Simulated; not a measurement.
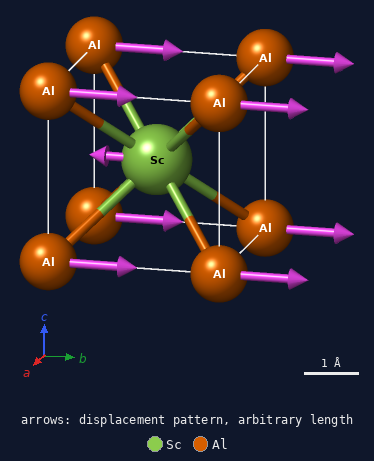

One vibrational mode of solid ScAl at 0.98 times its rest volume at the zone centre. Displacements are drawn as pink arrows; their common scale and sign are arbitrary. Style: ball-and-stick. Shown: the cell of the calculation, slightly off an axis.

Level of theory: DFT LDA, scalar-relativistic, plane waves, PAW.

Input
```yaml
crystal:
  lattice:
    - [3.2881605758, 0.0, 0.0]
    - [0.0, 3.2881605758, 0.0]
    - [0.0, 0.0, 3.2881605758]
  atoms:
    - { symbol: Sc, position: [0.5, 0.5, 0.5] }
    - { symbol: Al, position: [0.0, 0.0, 0.0] }
basis:
  ecutwfc: 420
kpoints:
  mp_grid: { grid: [12, 12, 12] }
hamiltonian:
  xc: lda
scf:
  occupations: { method: fermi_dirac, width: 0.15 }
output:
  eigenvalues: true
phonons:
  method: dfpt
  eigenvectors: true
  qmesh: [2, 2, 2]
  temperatures: { t_max: 1000, t_step: 100 }
  qpath:
    path:
      - [[0.0, 0.0, 0.0], [0.0, 0.5, 0.0], [0.5, 0.5, 0.0], [0.0, 0.0, 0.0], [0.5, 0.5, 0.5], [0.0, 0.5, 0.0]]
      - [[0.5, 0.5, 0.5], [0.5, 0.5, 0.0]]
    npoints: 8
```

Run as
```bash
dft run input.yaml --threads 2 --pin off --max-ram 6144MiB --backend cpu --events-out ev --progress --plain --runs-dir out
```

The frequencies depend somewhat on the k-mesh and the smearing.

### Describe the mode and give its frequency.

This is the T₁u mode (triply degenerate; one member of the set is drawn) at 305 cm⁻¹, the only optical level, infrared-active by symmetry. The Al sublattice moves against the Sc sublattice, along b; the kinetic energy is shared as Al 62 %, Sc 38 %. In this calculation the crystal has no gap, so free carriers would screen its infrared response.

Run time: the LDA phonon run behind this took 53 s of wall time on 2 threads of virtual AMD Turin (Zen 5), with a peak memory of 0.72 GiB. The host was shared, and the program was a development build.
